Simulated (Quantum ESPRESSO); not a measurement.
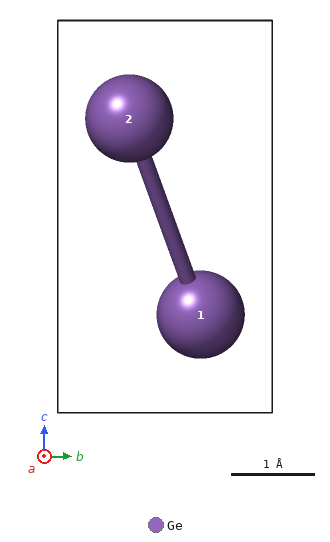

**Figure 1.** The input geometry (ball-and-stick view of the cell of the calculation, along the a axis; atoms are numbered from 1 in the order of the input). An atom can appear more than once, as a periodic image. Near neighbours in the periodic cell (some may lie outside the picture): Ge has 12 Ge at 2.92 to 2.99 Å.

Ge: relaxation of cell and atoms (part 1 of 2)

System: Ge (2 atoms in the cell).
Method: Kohn-Sham DFT of a periodic cell, PBEsol, GBRV 1.5 PBEsol, no spin polarisation (Quantum ESPRESSO 7.5).

The structure derives from a Materials Project entry.

Log
```
This program is part of the open-source Quantum ESPRESSO suite
     for quantum simulation of materials; please cite
         "P. Giannozzi et al., J. Phys.:Condens. Matter 21 395502 (2009);
         "P. Giannozzi et al., J. Phys.:Condens. Matter 29 465901 (2017);
         "P. Giannozzi et al., J. Chem. Phys. 152 154105 (2020);
          URL
     in publications or presentations arising from this work. More details at

     Message from routine setup:
     using ibrav=0 with symmetry is DISCOURAGED, use correct ibrav instead

     K-points division:     npool     =       2
     Subspace diagonalization in iterative solution of the eigenvalue problem:
     a serial algorithm will be used

     G-vector sticks info
     --------------------
     sticks:   dense  smooth     PW     G-vecs:    dense   smooth      PW
     Sum         913     451    151                35065    12435    2429

     Using Slab Decomposition

     bravais-lattice index     =            0
     lattice parameter (alat)  =       5.6524  a.u.
     unit-cell volume          =     246.3603 (a.u.)^3
     number of atoms/cell      =            2
     number of atomic types    =            1
     number of electrons       =        28.00
     number of Kohn-Sham states=           21
     kinetic-energy cutoff     =      52.0000  Ry
     charge density cutoff     =     414.0000  Ry
     scf convergence threshold =      4.0E-10
     mixing beta               =       0.5000
     number of iterations used =            8  plain     mixing
     energy convergence thresh.=      1.0E-05
     force convergence thresh. =      4.0E-04
     press convergence thresh. =      3.0E-01
     Exchange-correlation= SLA  PW   PSX  PSC
                           (   1   4  10   8   0   0   0)
     nstep                     =           40

     celldm(1)=   5.652371  celldm(2)=   0.000000  celldm(3)=   0.000000
     celldm(4)=   0.000000  celldm(5)=   0.000000  celldm(6)=   0.000000

     crystal axes: (cart. coord. in units of alat)
               a(1) = (   0.497493  -0.867468   0.000000 )
               a(2) = (   0.497493   0.867468   0.000000 )
               a(3) = (   0.000000   0.000000   1.580551 )

     reciprocal axes: (cart. coord. in units 2 pi/alat)
               b(1) = (  1.005040 -0.576390  0.000000 )
               b(2) = (  1.005040  0.576390 -0.000000 )
               b(3) = ( -0.000000  0.000000  0.632691 )

     PseudoPot. # 1 for Ge read from file:
     ge_pbesol_v1.4.uspp.F.UPF
     Pseudo is Ultrasoft + core correction, Zval = 14.0
     Generated by new atomic code, or converted to UPF format
     Using radial grid of  873 points,  6 beta functions with:
                l(1) =   0
                l(2) =   0
                l(3) =   1
                l(4) =   1
                l(5) =   2
                l(6) =   2
     Q(r) pseudized with  8 coefficients,  rinner =    1.400   1.400   1.400
                                                       1.400   1.400

     atomic species   valence    mass     pseudopotential
     Ge               14.00    72.63000     Ge( 1.00)

      8 Sym. Ops., with inversion, found ( 4 have fractional translation)

   Cartesian axes

     site n.     atom                  positions (alat units)
         1        Ge     tau(   1) = (   0.4974925   0.2889595   0.3951378  )
         2        Ge     tau(   2) = (   0.4974925  -0.2889595   1.1854133  )

     number of k points=   124  Fermi-Dirac smearing, width (Ry)=  0.0037

     Number of k-points >= 100: set verbosity='high' to print them.

     Dense  grid:    35065 G-vectors     FFT dimensions: (  40,  40,  60)

     Smooth grid:    12435 G-vectors     FFT dimensions: (  25,  25,  48)

     Check: negative core charge=   -0.000001

     Initial potential from superposition of free atoms

     starting charge      27.9984, renormalised to      28.0000
     Starting wfcs are   18 randomized atomic wfcs +    3 random wfcs

     Self-consistent Calculation

     iteration #  1     ecut=    52.00 Ry     beta= 0.50
     Davidson diagonalization with overlap
     ethr =  1.00E-02,  avg # of iterations =  4.0

     Threshold (ethr) on eigenvalues was too large:
     Diagonalizing with lowered threshold

     Davidson diagonalization with overlap
     ethr =  1.91E-05,  avg # of iterations =  4.8

     total energy              =    -426.34273734 Ry
     estimated scf accuracy    <       0.00551813 Ry

     iteration #  2     ecut=    52.00 Ry     beta= 0.50
     Davidson diagonalization with overlap
     ethr =  1.97E-05,  avg # of iterations =  1.3

     total energy              =    -426.34310879 Ry
     estimated scf accuracy    <       0.00058354 Ry

     iteration #  3     ecut=    52.00 Ry     beta= 0.50
     Davidson diagonalization with overlap
     ethr =  2.08E-06,  avg # of iterations =  2.1

     total energy              =    -426.34312685 Ry
     estimated scf accuracy    <       0.00004745 Ry

     iteration #  4     ecut=    52.00 Ry     beta= 0.50
     Davidson diagonalization with overlap
     ethr =  1.69E-07,  avg # of iterations =  1.2

     total energy              =    -426.34312965 Ry
     estimated scf accuracy    <       0.00000026 Ry

     iteration #  5     ecut=    52.00 Ry     beta= 0.50
     Davidson diagonalization with overlap
     ethr =  9.24E-10,  avg # of iterations =  4.0

     total energy              =    -426.34312982 Ry
     estimated scf accuracy    <       0.00000010 Ry

     iteration #  6     ecut=    52.00 Ry     beta= 0.50
     Davidson diagonalization with overlap
     ethr =  3.53E-10,  avg # of iterations =  2.0

     total energy              =    -426.34312984 Ry
     estimated scf accuracy    <          9.9E-10 Ry

     iteration #  7     ecut=    52.00 Ry     beta= 0.50
     Davidson diagonalization with overlap
     ethr =  3.52E-12,  avg # of iterations =  2.0

     End of self-consistent calculation

     Number of k-points >= 100: set verbosity='high' to print the bands.

     the Fermi energy is    11.2198 ev

!    total energy              =    -426.34312984 Ry
     estimated scf accuracy    <          1.0E-11 Ry
     smearing contrib. (-TS)   =      -0.00062203 Ry
     internal energy E=F+TS    =    -426.34250781 Ry

     The total energy is F=E-TS. E is the sum of the following terms:
     one-electron contribution =    -224.78082604 Ry
     hartree contribution      =     141.18681516 Ry
     xc contribution           =    -115.23984978 Ry
     ewald contribution        =    -227.50864715 Ry

     convergence has been achieved in   7 iterations

     Forces acting on atoms (cartesian axes, Ry/au):

     atom    1 type  1   force =     0.00000000   -0.00002122    0.00000000
     atom    2 type  1   force =    -0.00000000    0.00002122    0.00000000

     Total force =     0.000030     Total SCF correction =     0.000001

     Computing stress (Cartesian axis) and pressure

          total   stress  (Ry/bohr**3)                   (kbar)     P=        3.87
  -0.00003597   0.00000000   0.00000000           -5.29        0.00        0.00
   0.00000000  -0.00002096   0.00000000            0.00       -3.08        0.00
   0.00000000   0.00000000   0.00013579            0.00        0.00       19.97

     BFGS Geometry Optimization
     Energy error            =      2.0E-03 Ry
     Gradient error          =      2.1E-05 Ry/Bohr
     Cell gradient error     =      5.5E+01 kbar

     number of scf cycles    =   1
     number of bfgs steps    =   0

     enthalpy           new  =    -426.2593936766 Ry

     new trust radius        =       0.0294973715 bohr
     new conv_thr            =       0.0000000004 Ry

     new unit-cell volume =    240.60971 a.u.^3 (    35.65468 Ang^3 )
     density =      6.76517 g/cm^3

CELL_PARAMETERS (bohr)
   2.785589300  -4.859018898   0.000000000
   2.785589300   4.859018898   0.000000000
   0.000000000   0.000000000   8.888274799

ATOMIC_POSITIONS (bohr)
Ge               2.7855892998        1.6185509176        2.2220686999
Ge               2.7855892998       -1.6185509176        6.6662060995

     NEW-OLD atomic charge density approx. for the potential
     New effective cutoffs (rho, wfc):  421.78   52.98

     Check: negative core charge=   -0.000001

     Self-consistent Calculation

     iteration #  1     ecut=    52.00 Ry     beta= 0.50
     Davidson diagonalization with overlap
     ethr =  1.00E-06,  avg # of iterations =  3.8

     Threshold (ethr) on eigenvalues was too large:
     Diagonalizing with lowered threshold

     Davidson diagonalization with overlap
     ethr =  5.65E-09,  avg # of iterations =  4.0

     total energy              =    -426.34271060 Ry
     estimated scf accuracy    <       0.00000155 Ry

     iteration #  2     ecut=    52.00 Ry     beta= 0.50
     Davidson diagonalization with overlap
     ethr =  5.54E-09,  avg # of iterations =  1.0

     total energy              =    -426.34271076 Ry
     estimated scf accuracy    <       0.00000034 Ry

     iteration #  3     ecut=    52.00 Ry     beta= 0.50
     Davidson diagonalization with overlap
     ethr =  1.20E-09,  avg # of iterations =  1.0

     total energy              =    -426.34271077 Ry
     estimated scf accuracy    <          5.1E-09 Ry

[... 206 further cycles ...]
     iteration #  4     ecut=    52.00 Ry     beta= 0.50
     Davidson diagonalization with overlap
     ethr =  1.00E-13,  avg # of iterations =  1.9

     End of self-consistent calculation

     Number of k-points >= 100: set verbosity='high' to print the bands.

     the Fermi energy is    11.9720 ev

!    total energy              =    -426.35195347 Ry
     estimated scf accuracy    <          2.8E-13 Ry
     smearing contrib. (-TS)   =      -0.00041733 Ry
     internal energy E=F+TS    =    -426.35153613 Ry

     The total energy is F=E-TS. E is the sum of the following terms:
     one-electron contribution =    -222.68253702 Ry
     hartree contribution      =     140.83588086 Ry
     xc contribution           =    -115.34716839 Ry
     ewald contribution        =    -229.15771158 Ry

     convergence has been achieved in   4 iterations

     Forces acting on atoms (cartesian axes, Ry/au):

     atom    1 type  1   force =     0.00000000   -0.00001542    0.00000000
     atom    2 type  1   force =    -0.00000000    0.00001542    0.00000000

     Total force =     0.000022     Total SCF correction =     0.000004
     SCF correction compared to forces is large: reduce conv_thr to get better values

     Computing stress (Cartesian axis) and pressure

          total   stress  (Ry/bohr**3)                   (kbar)     P=       50.07
   0.00034028   0.00000000   0.00000000           50.06        0.00        0.00
   0.00000000   0.00034039   0.00000000            0.00       50.07        0.00
   0.00000000   0.00000000   0.00034049            0.00        0.00       50.09

     Energy error            =      3.3E-08 Ry
     Gradient error          =      1.5E-05 Ry/Bohr
     Cell gradient error     =      8.7E-02 kbar

     bfgs converged in  39 scf cycles and  38 bfgs steps
     (criteria: energy <  1.0E-05 Ry, force <  4.0E-04 Ry/Bohr, cell <  3.0E-01 kbar)

     End of BFGS Geometry Optimization

     Final enthalpy           =    -426.2723052543 Ry

     File ./tmp/pwscf.bfgs deleted, as requested
Begin final coordinates
     new unit-cell volume =    234.33314 a.u.^3 (    34.72459 Ang^3 )
     density =      6.94637 g/cm^3

CELL_PARAMETERS (bohr)
   2.642708219  -4.577057597   0.000000000
   2.642708219   4.577057597   0.000000000
   0.000000000   0.000000000   9.686527683

ATOMIC_POSITIONS (bohr)
Ge               2.6427082188        0.0016248663        2.4216319208
Ge               2.6427082188       -0.0016248663        7.2648957623
End final coordinates

     Final scf calculation at the relaxed structure.
     The G-vectors are recalculated for the final unit cell
     Results may differ from those at the preceding step.

     G-vector sticks info
     --------------------
     sticks:   dense  smooth     PW     G-vecs:    dense   smooth      PW
     Sum         805     397    139                33363    11781    2337

     Using Slab Decomposition
```

Timing: the PBEsol cell relaxation behind this (2 atoms in its input) took 12 min (wall time) on 2 MPI ranks of Arm Neoverse V2. Launch command: `OMP_NUM_THREADS=1 mpirun -n 2 pw.x -nk 2 -in pw.in > pw.out`. The host was shared, so the time is rough.
